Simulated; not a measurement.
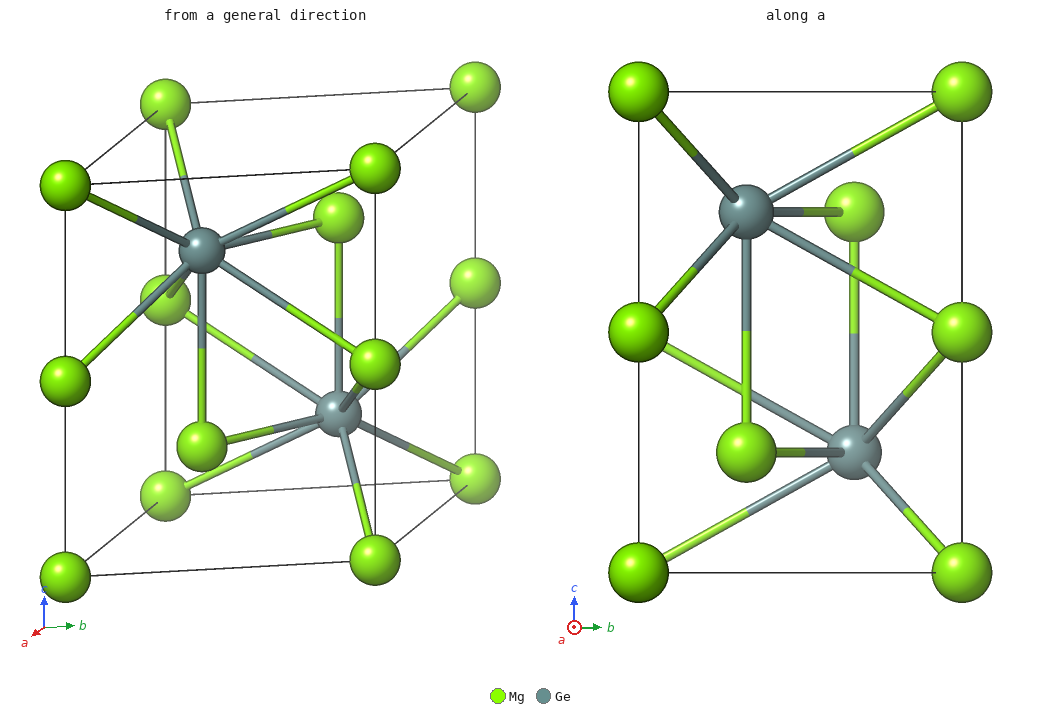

This ball-and-stick model is shown from a general direction and along the a axis. Thin lines show the conventional unit cell, with boundary atoms drawn in all their periodic places.

Cell: a = 4.737 Å, b = 4.737 Å, c = 6.099 Å, α = 90.00°, β = 90.00°, γ = 120.00°.

### What is the chemical formula?

Mg2Ge. The cell holds 4 Mg, 2 Ge, counting shared atoms by their share.

### State the space group and its number.

P6_3/mmc (No. 194), with Mg on 2a, Mg on 2d and Ge on 2c.

### Which textbook structure type do you recognise?

Ni₂In type.

### How far does the bonding extend?

The bonds build a three-dimensional framework.

The initial geometry was a structure listed in the Materials Project. Earlier steps of the study may have refined or changed the cell and positions. A calculation with the program used it as input.

The PBE single point behind this (6 atoms in its input) needed 4.4 s of wall time on one thread of Intel Xeon 6975P-C (Granite Rapids), with a peak memory of 0.41 GiB. The host was shared, and the program was a development build.
